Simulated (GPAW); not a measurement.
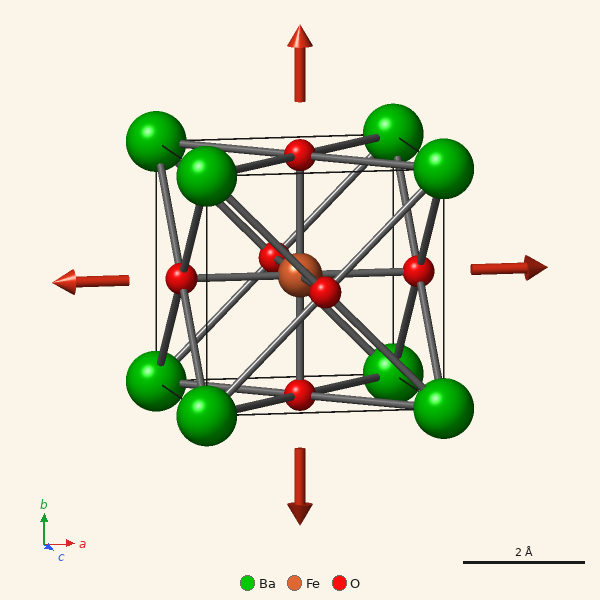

BaFeO₃, cubic perovskite, space group Pm-3m (No. 221). The run's cell of 5 atoms is drawn unstrained, with atoms on its boundary repeated; the arrows mark the Cartesian directions x (along a) and y (along b), along which it is stretched or compressed while the other dimension is held. The atoms keep their fractional positions. The cell is a structure as deposited in the Crystallography Open Database.

Alike in all runs: GPAW 26.7.0; functional PBEsol; potentials PAW data sets generated in the run's folder for this functional; cutoff 800 eV; k mesh 6 × 6 × 6 on the run's cell of 5 atoms; occupations fermi-dirac, width 0.05 eV; collinear spin, ferromagnetic start; no spin-orbit coupling. Stress is positive in compression, averaged over the directions named.

| strain (%) | ΔE (meV/atom) | stress along x/y (GPa) | stress across, z (GPa) |
| --- | --- | --- | --- |
| −4 | -27.1 | 2.20 | -2.81 |
| −2 | -24.1 | -4.72 | -6.79 |
| −1 | -14.5 | -7.79 | -8.70 |
| 0 | 0.0 | -10.46 | -10.46 |
| +1 | 18.6 | -12.71 | -11.98 |
| +2 | ? | ? | ? |
| +4 | 94.1 | -17.80 | -15.29 |

### Fit the stress along the strain with a parabola, read off its slope at zero strain, and fill in the missing row.

The slope at zero strain is -250 GPa per unit strain, so the clamped-ion biaxial stiffness at fixed height (C11 + C12 in these axes where the plane is isotropic) is about 250 GPa. The fit puts the stress at +2 % at -14.76 GPa. The run gave -14.61 GPa along, -13.24 GPa across and ΔE = 40.7 meV/atom.

### At which strain does the stress along the strained direction vanish?

Near −3.4 %: the cell as given is stretched along it at this level of theory (-10.5 GPa), so the energy is least there and not at zero.

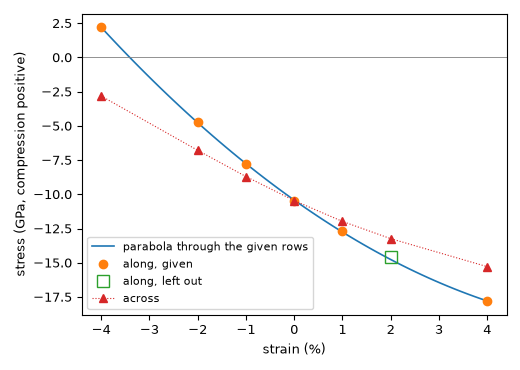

Stress against strain.

Caveat: the density grid can change from cell to cell, which puts small steps into energies and stress; a cell with one magnetic atom can't hold antiferromagnetic order, which such compounds often take; the slope belongs to a cell under 10 GPa of tension, not to the crystal at rest.

Cost: 7 timed runs behind this (PBEsol single point; inputs of 5 atoms) took 91 s to 3.4 min of wall time each (median 3 min), on one thread of Arm Neoverse V2. The hosts were shared with other jobs, which can slow a run.
